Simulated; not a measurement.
# Geometry relaxation of Si15PO32 (part 4 of 4)

Continued. System: Si15PO32 (defect cell, 48 atoms in the cell). Method: DFT PBE, scalar-relativistic, plane waves, PAW, spin-polarised; cutoff 420 eV, 2×2×2 k-mesh, Gaussian smearing of 0.01 eV, collinear spins. The structure derives from a Materials Project entry. It belongs to a series of runs on one base structure; here: P on a Si site (a), charge +0, atoms relaxed at the host's cell.

## Trajectory as extended XYZ, continued
```
48
Lattice="-10.0526 0.0000 0.0000 0.0000 -10.0526 0.0000 5.0263 5.0263 7.3717" Properties=species:S:1:pos:R:3:forces:R:3 step=3 energy=-28499.71671
P     2.5131   -2.5131    3.6859    0.0000   0.0000   0.0000
Si   -2.5131   -2.5131    3.7001    0.0000   0.0000  -0.1167
Si    2.5131    2.5131    3.6717    0.0000   0.0000   0.1167
Si    0.0165   -5.0135    0.0124   -0.0908   0.0686  -0.0154
Si   -2.5131    2.5131    3.6859    0.0000   0.0000   0.0000
Si   -5.0135   -5.0428   -0.0124    0.0686   0.0908   0.0154
Si   -0.0128    0.0165   -0.0124   -0.0686  -0.0908   0.0154
Si   -5.0428   -0.0128    0.0124    0.0908  -0.0686  -0.0154
Si   -5.0006   -2.5328    1.8314   -0.0036   0.0811  -0.0349
Si   -0.0257   -2.4934    1.8314    0.0036  -0.0811  -0.0349
Si   -5.0231   -7.5462    1.8394    0.0180   0.0004   0.0057
Si   -2.5064    0.0032    5.5323   -0.0004   0.0180  -0.0057
Si   -0.0032   -7.5327    1.8394   -0.0180  -0.0004   0.0057
Si    2.5328    0.0257    5.5404   -0.0811  -0.0036   0.0349
Si   -2.5199   -5.0294    5.5323    0.0004  -0.0180  -0.0057
Si    2.4934   -5.0520    5.5404    0.0811   0.0036   0.0349
O    -4.5334   -3.7844    0.9091    0.0076  -0.0475  -0.0248
O     0.4775   -3.7494    0.9326    0.0465  -0.0364   0.0062
O    -4.5638   -8.8104    0.9256    0.0201   0.0040   0.0125
O    -2.0449   -1.2574    4.6149    0.0025   0.0084   0.0098
O     0.4574   -8.7862    0.9108    0.0053   0.0294   0.0005
O     3.0224   -1.2641    4.5969    0.0869  -0.1183  -0.1334
O    -2.0513   -6.2827    4.6095   -0.0080  -0.0034  -0.0080
O     2.9778   -6.2848    4.6031    0.0158  -0.0177  -0.0491
O    -3.7678   -2.0485    2.7687    0.0177   0.0158   0.0491
O     1.2641   -2.0039    2.7748    0.1183   0.0869   0.1334
O    -3.7698   -7.0776    2.7622    0.0034  -0.0080   0.0080
O    -1.2422    0.4625    6.4461   -0.0040   0.0201  -0.0125
O     1.2574   -7.0712    2.7568   -0.0084   0.0025  -0.0098
O     3.7844    0.4929    6.4627    0.0475   0.0076   0.0248
O    -1.2664   -4.5689    6.4610   -0.0294   0.0053  -0.0005
O     3.7494   -4.5488    6.4391    0.0364   0.0465  -0.0062
O    -6.2904   -3.0224    2.7748   -0.1183  -0.0869   0.1334
O    -1.2585   -2.9778    2.7687   -0.0177  -0.0158   0.0491
O    -6.2837   -8.0077    2.7568    0.0084  -0.0025  -0.0098
O    -3.7599   -0.4574    6.4610    0.0294  -0.0053  -0.0005
O    -1.2565   -8.0013    2.7622   -0.0034   0.0080   0.0080
O     1.2769   -0.4775    6.4391   -0.0364  -0.0465  -0.0062
O    -3.7841   -5.4888    6.4461    0.0040  -0.0201  -0.0125
O     1.2419   -5.5192    6.4627   -0.0475  -0.0076   0.0248
O    -5.5038   -1.2769    0.9326   -0.0465   0.0364   0.0062
O    -0.4929   -1.2419    0.9091   -0.0076   0.0475  -0.0248
O    -5.4837   -6.2927    0.9108   -0.0053  -0.0294   0.0005
O    -2.9750    1.2565    4.6095    0.0080   0.0034  -0.0080
O    -0.4625   -6.2685    0.9256   -0.0201  -0.0040   0.0125
O     2.0485    1.2585    4.6031   -0.0158   0.0177  -0.0491
O    -2.9814   -3.7689    4.6149   -0.0025  -0.0084   0.0098
O     2.0039   -3.7622    4.5969   -0.0869   0.1183  -0.1334
48
Lattice="-10.0526 0.0000 0.0000 0.0000 -10.0526 0.0000 5.0263 5.0263 7.3717" Properties=species:S:1:pos:R:3:forces:R:3 step=4 energy=-28499.72297
P     2.5131   -2.5131    3.6859    0.0000   0.0000   0.0000
Si   -2.5131   -2.5131    3.7195    0.0000   0.0000  -0.0408
Si    2.5131    2.5131    3.6523    0.0000   0.0000   0.0408
Si    0.0084   -5.0073    0.0131   -0.0264   0.0195  -0.0028
Si   -2.5131    2.5131    3.6859    0.0000   0.0000   0.0000
Si   -5.0073   -5.0347   -0.0131    0.0195   0.0264   0.0028
Si   -0.0190    0.0084   -0.0131   -0.0195  -0.0264   0.0028
Si   -5.0347   -0.0190    0.0131    0.0264  -0.0195  -0.0028
Si   -4.9954   -2.5340    1.8436   -0.0248   0.0759   0.0037
Si   -0.0309   -2.4923    1.8436    0.0248  -0.0759   0.0037
Si   -5.0166   -7.5491    1.8292    0.0059   0.0138  -0.0012
Si   -2.5035    0.0097    5.5425   -0.0138   0.0059   0.0012
Si   -0.0097   -7.5298    1.8292   -0.0059  -0.0138  -0.0012
Si    2.5340    0.0309    5.5282   -0.0759  -0.0248  -0.0037
Si   -2.5228   -5.0360    5.5425    0.0138  -0.0059   0.0012
Si    2.4923   -5.0572    5.5282    0.0759   0.0248  -0.0037
O    -4.5259   -3.7856    0.9199    0.0179  -0.0018  -0.0034
O     0.4673   -3.7526    0.9472    0.0243   0.0287   0.0135
O    -4.5488   -8.8123    0.9180    0.0239  -0.0087  -0.0048
O    -2.0423   -1.2588    4.6362   -0.0008   0.0019  -0.0143
O     0.4461   -8.7831    0.8983   -0.0033   0.0040  -0.0018
O     3.0287   -1.2620    4.5848    0.0556  -0.0824  -0.0489
O    -2.0549   -6.2822    4.6104   -0.0007  -0.0049  -0.0163
O     2.9775   -6.2826    4.5801    0.0024  -0.0075   0.0042
O    -3.7700   -2.0488    2.7917    0.0075   0.0024  -0.0042
O     1.2620   -1.9976    2.7869    0.0824   0.0556   0.0489
O    -3.7703   -7.0812    2.7614    0.0049  -0.0007   0.0163
O    -1.2403    0.4775    6.4538    0.0087   0.0239   0.0048
O     1.2588   -7.0686    2.7356   -0.0019  -0.0008   0.0143
O     3.7856    0.5004    6.4519    0.0018   0.0179   0.0034
O    -1.2695   -4.5802    6.4734   -0.0040  -0.0033   0.0018
O     3.7526   -4.5590    6.4246   -0.0287   0.0243  -0.0135
O    -6.2883   -3.0287    2.7869   -0.0824  -0.0556   0.0489
O    -1.2563   -2.9775    2.7917   -0.0075  -0.0024  -0.0042
O    -6.2850   -8.0103    2.7356    0.0019   0.0008   0.0143
O    -3.7568   -0.4461    6.4734    0.0040   0.0033   0.0018
O    -1.2559   -7.9977    2.7614   -0.0049   0.0007   0.0163
O     1.2737   -0.4673    6.4246    0.0287  -0.0243  -0.0135
O    -3.7860   -5.5038    6.4538   -0.0087  -0.0239   0.0048
O     1.2407   -5.5266    6.4519   -0.0018  -0.0179   0.0034
O    -5.4936   -1.2737    0.9472   -0.0243  -0.0287   0.0135
O    -0.5004   -1.2407    0.9199   -0.0179   0.0018  -0.0034
O    -5.4724   -6.2958    0.8983    0.0033  -0.0040  -0.0018
O    -2.9714    1.2559    4.6104    0.0007   0.0049  -0.0163
O    -0.4775   -6.2666    0.9180   -0.0239   0.0087  -0.0048
O     2.0488    1.2563    4.5801   -0.0024   0.0075   0.0042
O    -2.9840   -3.7675    4.6362    0.0008  -0.0019  -0.0143
O     1.9976   -3.7643    4.5848   -0.0556   0.0824  -0.0489
48
Lattice="-10.0526 0.0000 0.0000 0.0000 -10.0526 0.0000 5.0263 5.0263 7.3717" Properties=species:S:1:pos:R:3:forces:R:3 step=5 energy=-28499.72834
P     2.5131   -2.5131    3.6859    0.0000   0.0000   0.0000
Si   -2.5131   -2.5131    3.7107    0.0000   0.0000  -0.0194
Si    2.5131    2.5131    3.6610    0.0000   0.0000   0.0194
Si    0.0132   -5.0014    0.0179   -0.0062   0.0090   0.0040
Si   -2.5131    2.5131    3.6859    0.0000   0.0000   0.0000
Si   -5.0014   -5.0395   -0.0179    0.0090   0.0062  -0.0040
Si   -0.0249    0.0132   -0.0179   -0.0090  -0.0062  -0.0040
Si   -5.0395   -0.0249    0.0179    0.0062  -0.0090   0.0040
Si   -5.0036   -2.5407    1.8432   -0.0119   0.0177   0.0098
Si   -0.0227   -2.4856    1.8432    0.0119  -0.0177   0.0098
Si   -5.0159   -7.5503    1.8314   -0.0037   0.0063  -0.0031
Si   -2.5022    0.0104    5.5403   -0.0063  -0.0037   0.0031
Si   -0.0104   -7.5285    1.8314    0.0037  -0.0063  -0.0031
Si    2.5407    0.0227    5.5285   -0.0177  -0.0119  -0.0098
Si   -2.5241   -5.0367    5.5403    0.0063   0.0037   0.0031
Si    2.4856   -5.0490    5.5285    0.0177   0.0119  -0.0098
O    -4.5259   -3.7887    0.9169    0.0017  -0.0166  -0.0070
O     0.4812   -3.7439    0.9476    0.0002  -0.0047  -0.0064
O    -4.5514   -8.8218    0.9279    0.0006  -0.0011   0.0006
O    -2.0488   -1.2562    4.6272   -0.0004  -0.0012  -0.0005
O     0.4428   -8.7778    0.8927   -0.0011   0.0098   0.0030
O     3.0456   -1.2695    4.5811    0.0136  -0.0084   0.0117
O    -2.0524   -6.2834    4.6103   -0.0020   0.0012   0.0010
O     2.9730   -6.2781    4.5861   -0.0046  -0.0094  -0.0067
O    -3.7745   -2.0533    2.7857    0.0094  -0.0046   0.0067
O     1.2695   -1.9807    2.7907    0.0084   0.0136  -0.0117
O    -3.7692   -7.0787    2.7615   -0.0012  -0.0020  -0.0010
O    -1.2308    0.4749    6.4438    0.0011   0.0006  -0.0006
O     1.2562   -7.0751    2.7445    0.0012  -0.0004   0.0005
O     3.7887    0.5004    6.4549    0.0166   0.0017   0.0070
O    -1.2748   -4.5835    6.4790   -0.0098  -0.0011  -0.0030
O     3.7439   -4.5451    6.4242    0.0047   0.0002   0.0064
O    -6.2958   -3.0456    2.7907   -0.0084  -0.0136  -0.0117
O    -1.2518   -2.9730    2.7857   -0.0094   0.0046   0.0067
O    -6.2825   -8.0038    2.7445   -0.0012   0.0004   0.0005
O    -3.7515   -0.4428    6.4790    0.0098   0.0011  -0.0030
O    -1.2571   -8.0002    2.7615    0.0012   0.0020  -0.0010
O     1.2824   -0.4812    6.4242   -0.0047  -0.0002   0.0064
O    -3.7955   -5.5012    6.4438   -0.0011  -0.0006  -0.0006
O     1.2376   -5.5267    6.4549   -0.0166  -0.0017   0.0070
O    -5.5075   -1.2824    0.9476   -0.0002   0.0047  -0.0064
O    -0.5004   -1.2376    0.9169   -0.0017   0.0166  -0.0070
O    -5.4691   -6.3011    0.8927    0.0011  -0.0098   0.0030
O    -2.9739    1.2571    4.6103    0.0020  -0.0012   0.0010
O    -0.4749   -6.2571    0.9279   -0.0006   0.0011   0.0006
O     2.0533    1.2518    4.5861    0.0046   0.0094  -0.0067
O    -2.9775   -3.7701    4.6272    0.0004   0.0012  -0.0005
O     1.9807   -3.7568    4.5811   -0.0136   0.0084   0.0117
```

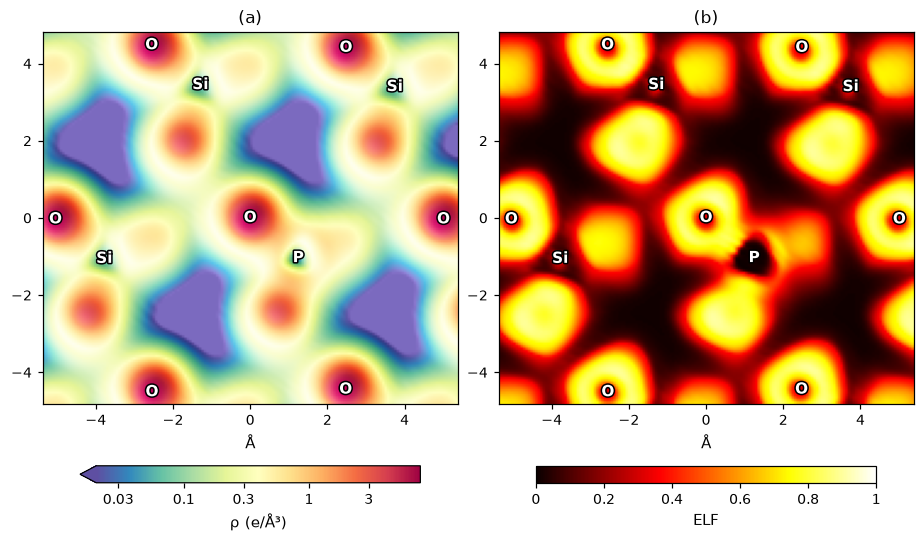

Figure 1. (a) valence pseudo-density; (b) electron localisation function on the (100) plane of the calculation cell. The section cuts through P, Si and O sites. P–O (1.62 Å): ρ is about 1.4 e/Å³ halfway; the ELF peaks at about 0.80 between the atoms, which marks a shared but strongly polarised pair. Si–O (1.63 Å): the density is about 1.2 e/Å³ at the midpoint; the ELF peaks at about 0.85 between the atoms (a shared but strongly polarised pair). Away from the nuclei the density in this plane falls to 0.004 e/Å³ at its lowest. The fields are those of the smooth PAW valence density.

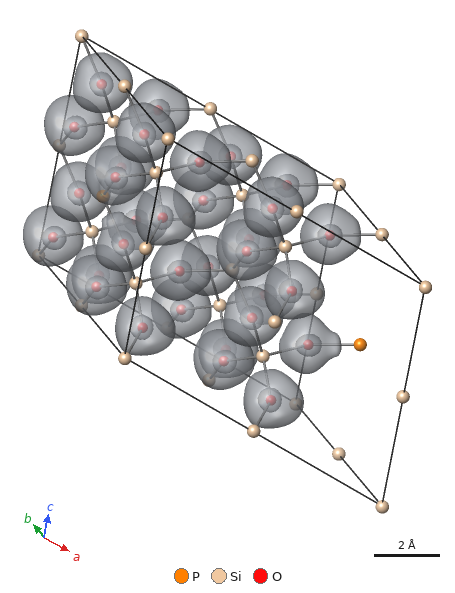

Figure 2. Isosurface of the electron localisation function at 0.7 (grey), seen slightly off an axis. Only the valence region is drawn (cores and ρ < 0.01 e/Å³ removed). Sticks mark near contacts. The outline is the calculation cell. Along the contacts the grid gives the following. Si–O (1.62 Å): the ELF peaks at about 0.85 between the atoms (a shared but strongly polarised pair).

Time and hardware: the PBE relaxation behind this (48 atoms in its input) took 3.3 min on 4 threads of Arm Neoverse V1, with a peak memory of 2.9 GiB. Launch command: `dft run input.yaml --threads 4 --pin off --max-ram 10240MiB --backend cpu --events-out ev --progress --plain --runs-dir out`. The machine was shared with other jobs. The program was a development build.
